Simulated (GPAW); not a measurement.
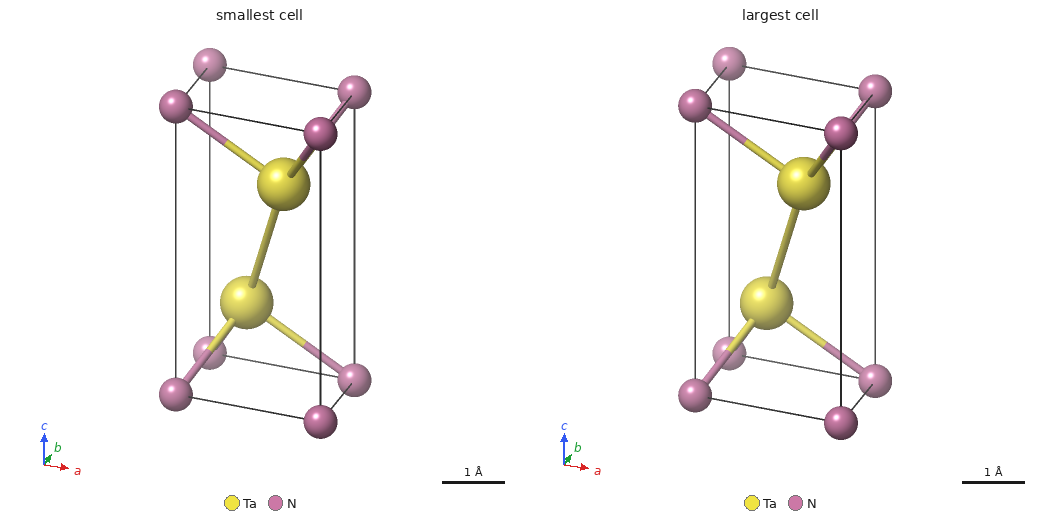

Ta₂N, space group P-3m1 (No. 164), relaxed (cell and atoms, zero pressure) with five choices of dispersion term on top of PBEsol; the smallest and the largest of the relaxed conventional cells are drawn to one scale (sticks follow a distance rule). The start was a structure listed in the Materials Project. It needn't be the stable form of this composition.

Alike in all runs: GPAW 26.7.0; functional PBEsol; potentials PAW data sets generated in the run's folder for this functional; cutoff 800 eV; k mesh 7 × 7 × 4 on the run's cell of 3 atoms; occupations fermi-dirac, width 0.05 eV; no spin polarisation; no spin-orbit coupling. All runs are metallic.

```tsv
level	volume (Å³/atom)	a (Å)	c (Å)
D3(BJ)	12.91	3.062	4.769
none	?	?	?
D4	13.11	3.080	4.787
D3(BJ)-ATM	12.96	3.067	4.774
D3	12.95	3.066	4.770
```

What does none give?

Answer. Volume 13.20 Å³/atom; a 3.087 Å; c 4.797 Å. That is the largest volume of all.

Order the levels by the relaxed volume, smallest first.

Answer. D3(BJ) (12.91 Å³/atom), D3 (12.95 Å³/atom), D3(BJ)-ATM (12.96 Å³/atom), D4 (13.11 Å³/atom), none (13.20 Å³/atom). Rows within a few tenths of a per cent can't be told apart.

Caveat: the grids may change between steps; pairwise dispersion terms can overbind metals strongly; spin-orbit coupling is left out, which matters for Ta, if less for volumes and forces than for levels.

Run times: 5 timed runs behind this (inputs of 3 atoms) took 2.3 to 4.4 min of wall time each (median 2.8 min), on one thread of Arm Neoverse V2. Of these: PBEsol+D3(BJ) cell relaxation, 2.3 min; PBEsol+D3 cell relaxation, 2.7 min; PBEsol cell relaxation, 2.8 min; PBEsol+D4 cell relaxation, 4.4 min. This isn't a like-for-like benchmark. The hosts were shared with other jobs, which can slow a run.
